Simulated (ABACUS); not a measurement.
# Energy of TaC along an even scaling of the cell

System: TaC (Fm-3m, 2 atoms in the cell).
Method: Kohn-Sham DFT of a periodic cell, PBE, PseudoDojo NC SR 0.4.1 PBE standard, no spin polarisation (ABACUS 3.10.1).

The 7 runs differ only in the geometry, by an even scaling of the cell at fixed fractional positions. The structure derives from an entry of the Crystallography Open Database.

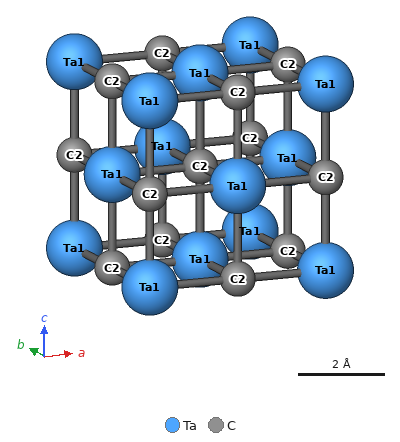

Figure 1. The structure of run 4 (ball-and-stick view of the cell 4 times as large as that of the calculation, set on its symmetry axes, seen slightly off an axis; atoms are numbered from 1 in the order of the input).

## Input file of run 4
```
INPUT_PARAMETERS
suffix              TaC
calculation         scf
basis_type          pw
pseudo_dir          ./
symmetry            1
dft_functional      pbe
ecutwfc             82
pseudo_rcut         10
nspin               1
nbands              13
ks_solver           dav
smearing_method     fd
smearing_sigma      0.00367493
scf_thr             1e-08
scf_nmax            100
mixing_type         broyden
mixing_beta         0.7
cal_force           1
cal_stress          1
kpar                4
```

## File STRU of run 4
```
ATOMIC_SPECIES
Ta 180.9479 Ta.upf
C 12.0110 C.upf

LATTICE_CONSTANT
1.8897261246

LATTICE_VECTORS
0.0000000000 2.2230000000 2.2230000000
2.2230000000 0.0000000000 2.2230000000
2.2230000000 2.2230000000 0.0000000000

ATOMIC_POSITIONS
Direct

Ta
0.0
1
0.0000000000 0.0000000000 0.0000000000 1 1 1

C
0.0
1
0.5000000000 0.5000000000 0.5000000000 1 1 1
```

## File KPT of run 4
```
K_POINTS
0
Gamma
10 10 10 0 0 0
```

Command:
```bash
OMP_NUM_THREADS=1 mpirun -np 4 abacus > log
```

Run 3 differs from it as follows:
```diff
-0.0000000000 2.2230000000 2.2230000000
-2.2230000000 0.0000000000 2.2230000000
-2.2230000000 2.2230000000 0.0000000000
+0.0000000000 2.2080800874 2.2080800874
+2.2080800874 0.0000000000 2.2080800874
+2.2080800874 2.2080800874 0.0000000000
```

## Results, with one run withheld

```tsv
run	volume per atom (Å³)	free energy per atom, from the lowest run given (meV)	pressure (GPa)
1	10.326	78.28	30.99
2	10.546	42.01	21.94
3	10.766	?	?
4	10.985	4.20	6.39
5	11.205	0.00	−0.27
6	11.425	4.48	−6.29
7	11.645	16.80	−11.72
```

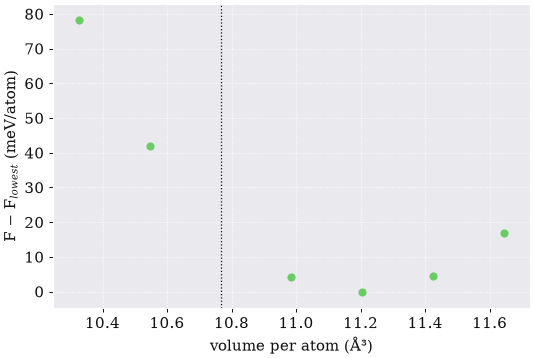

Figure 2. Free energy per atom of the runs given; the dotted line marks run 3.

Fit the runs given and predict run 3.

A cubic polynomial in V^(−2/3) (the Birch–Murnaghan form), fitted to the 6 runs given, misses them by at most 0.07 meV per atom. With x = V^(−2/3) − 0.20211 Å⁻², it reads F = 3.3502 + 2909.3 x + 6.3548e+05 x² + 6.6649e+05 x³ (meV per atom). At run 3 it gives 17.74 meV per atom, and the run itself gives 17.54. The slope of the fit gives a pressure −dF/dV of 13.69 GPa there, and the run prints 13.76 GPa. The two needn't agree exactly: the fit is approximate, and the printed stress is taken on a finite basis. The fit has its minimum at 11.196 Å³ per atom, where V d²F/dV² gives 320 GPa: the bulk modulus at this level, since symmetry fixes the shape and the positions.

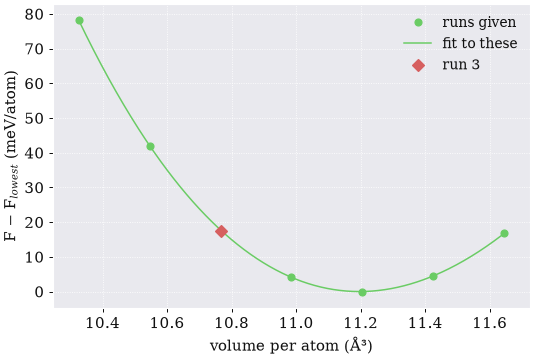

Figure 3. The fit and the withheld run.

## Some lines of the output (run 3)
```
[...]
                             Volume (A^3) = 21.5315
 E_Fermi        1.5174758498         20.6463181346
 E_Fermi        1.5111918623         20.5608200980
 E_Fermi        1.5044649421         20.4692956534
 E_Fermi        1.4994799112         20.4014708287
 E_Fermi        1.5000729062         20.4095389398
 E_Fermi        1.5003980448         20.4139626768
 E_Fermi        1.5003415609         20.4131941745
 E_KS(sigma->0) -142.3411123968      -1936.6501882554
 E_Fermi        1.5003276177         20.4130044674
 final etot is -1936.651372 eV
 EFERMI = 20.413004467 eV
 TOTAL-PRESSURE: 137.619615 KBAR
 !FINAL_ETOT_IS -1936.6513719860784022 eV
```

Notes: Spin–orbit coupling is left out, which matters for Ta.

Wall time of the runs with 2 atoms in the input: PBE equation of state (6 runs), 4 to 4.6 s each on 4 MPI ranks of Intel Xeon 6975P-C (Granite Rapids); PBE single point, 11 s on 4 MPI ranks of Intel Xeon Platinum 8259CL (Skylake/Cascade Lake). Each time covers all that its run computed. The hosts were shared with other jobs, which can slow a run.
